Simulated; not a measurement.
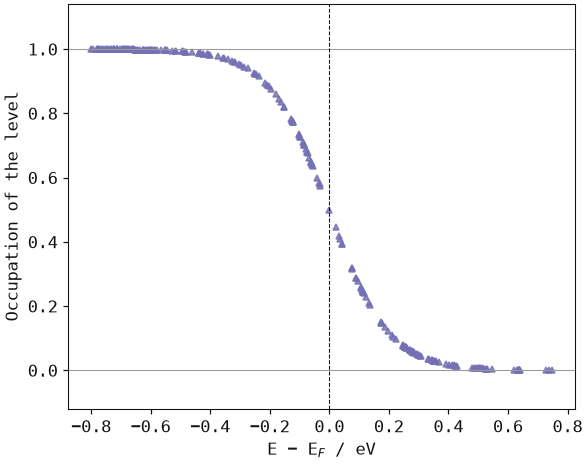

Occupations of the one-electron levels of the k mesh against their energy, from a run on Sr₂RuO₄, space group I4/mmm (No. 139), 7 atoms in the cell, with the program.

Name the smearing function and its width.

Fermi-Dirac smearing with a width of 0.1 eV. The occupations stay between 0 and 1 and have long exponential tails; the slope at the Fermi level is 1/(4 × width).

Run time: the run behind this (7 atoms in its input) took 5.3 min of wall time on one thread of Arm Neoverse V1. The host was shared, so the time is rough. The program was a development build.
